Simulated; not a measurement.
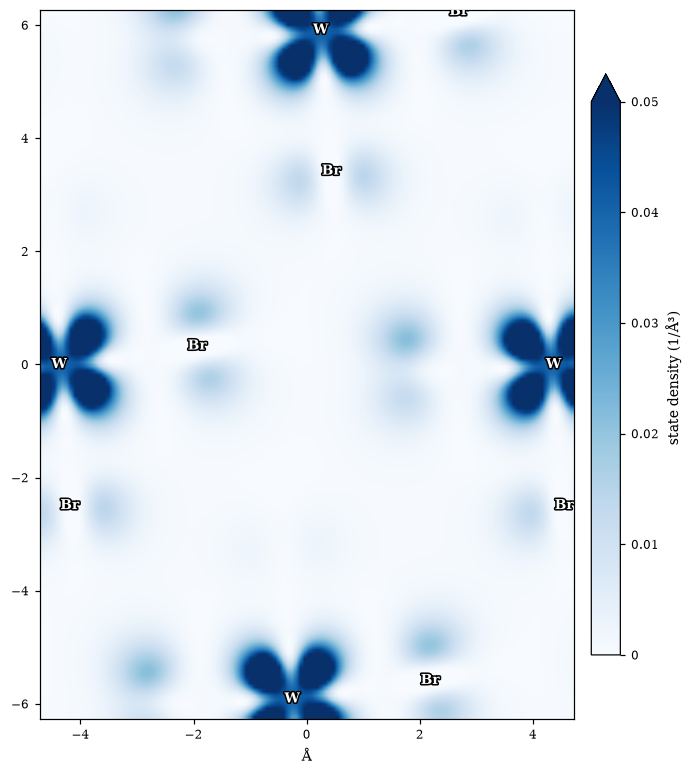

Figure 1: WBr₄. Density of the Kohn–Sham states from −0.25 to +0.25 eV about the Fermi level (the states at the Fermi level), scaled to one electron a cell: a map on the (11̄0) plane of the conventional cell.

Space group C2/m; not relaxed (largest force 0.5 eV/Å); spin-polarised. Spin-orbit coupling, left out here, splits and shifts the levels of such heavy elements, by tenths of an eV up to several eV. The cell comes from a database of computed structures, not from a measurement.

Method: DFT PBE, scalar-relativistic, plane waves, PAW.

Core electrons are frozen (PAW), so the fields are smoothed inside the atomic spheres.

Q: Describe these states.

A: Projected on a minimal set of atomic orbitals (Löwdin), they are W 5d (65 %) and Br 4p (35 %).
In space (atomic cells sized by Bader volumes) the density divides as Br about 50 % and W about 50 %.
It nearly vanishes midway along the shortest Br–W contact.
It nearly vanishes midway along the shortest W–W contact.
Its net spin polarisation is +4 % (up less down).
Little of the density lies between the atoms' surroundings.

Run time: 58 s on 2 threads of Arm Neoverse V2, with other jobs on the host, peak memory 1.5 GiB.
